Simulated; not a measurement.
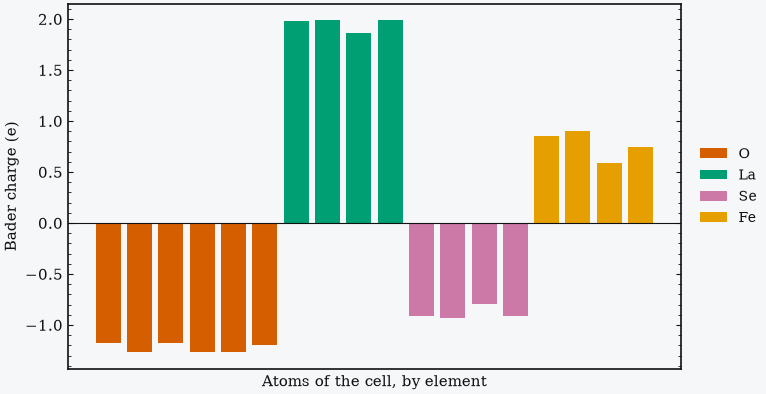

Bader charges of the atoms (positive: electrons lost).

System: La₂Fe₂Se₂O₃ (amorphous cell), 18 atoms in the cell.

DFT PBE, scalar-relativistic, plane waves, PAW, spin-polarised, 2×2×2 k mesh, 420 eV cutoff, Gaussian smearing of 0.05 eV.

**What are the charges by element?**

The Bader charges are La from +1.86 to +1.99 e, Fe from +0.59 to +0.90 e, Se from −0.93 to −0.80 e and O from −1.27 to −1.18 e. Summed over the cell, La gives up most (7.8 e) and O takes most (7.4 e).

**Are all Fe atoms alike?**

The charges of the Fe atoms differ by up to 0.31 e, so they sit on unlike sites.

The run may have settled in a state above the lowest, so this need not be the ground state. The atoms aren't at rest in this cell (largest force 0.5 eV/Å), so the relaxed material can differ.

Timing: the PBE single point behind this (18 atoms in its input) needed 56 s of wall time on 8 threads of Intel Xeon Platinum 8259CL (Skylake/Cascade Lake), with a peak memory of 3 GiB. The host was shared with other jobs. The program was a development build.
